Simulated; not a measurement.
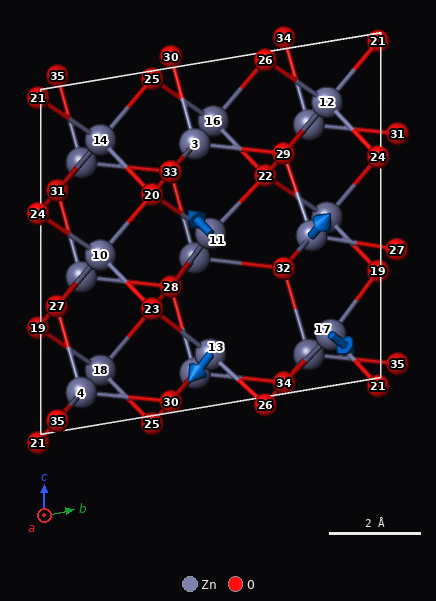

A relaxation of a defect cell of composition Zn$_{18}$O$_{17}$ (cell charge +2). The starting structure is drawn; blue arrows show the displacements, magnified 3 times.

Style: ball-and-stick. Shown: the cell of the calculation (origin shifted), along the a axis.

Atoms near the defect were shaken at random by about 0.03 Å in each direction, so part of the fall in energy undoes that.

Method: DFT PBE, scalar-relativistic, plane waves, PAW. (plane-wave cutoff 420 eV; k-point mesh 2 × 2 × 2; occupations gaussian; smearing width 0.02 eV; mesh shifted by (0.5, 0.5, 0.5); collinear spin; atoms relaxed in a fixed cell; force threshold 0.03 eV/Å; at most 40 steps)

Q: Which element moves most?

A: Zinc: up to 0.30 Å, against 0.03 Å for oxygen.

Q: What happened in the run?

A: The largest moves, 0.30 Å, are those of Zn atoms. By element the largest moves are Zn 0.30 Å, O 0.03 Å. The lattice vectors keep their values. Near-neighbour distances that change, for instance: O–Zn 1.969 → 1.913 Å, O–Zn 1.947 → 1.917 Å, O–Zn 1.996 → 1.980 Å, O–Zn 2.016 → 2.030 Å. Bond angles that change, for instance: Zn–O–Zn 106.6° → 97.7°, Zn–O–Zn 103.8° → 95.5°, Zn–O–Zn 111.9° → 119.8°. The energy falls by 0.611 eV per cell of the calculation in 4 geometry steps. The largest force component goes from 1.1 to 0.0053 eV/Å. The program noted that the starting moments weren't kept.

Limits of the set-up: the periodic images lie only 7.8 Å apart, so the values are limited by the cell's size; the cell is charged, on a uniform background, and energies carry no finite-size correction.

The PBE relaxation behind this (35 atoms in its input) took 4 min on 8 threads of Arm Neoverse N1, with a peak memory of 3.3 GiB. Launch command: `dft run input.yaml --threads 8 --pin off --max-ram 16384MiB --backend cpu --events-out ev --progress --plain --runs-dir out`. The host was shared, so the time is rough. The program was a development build.
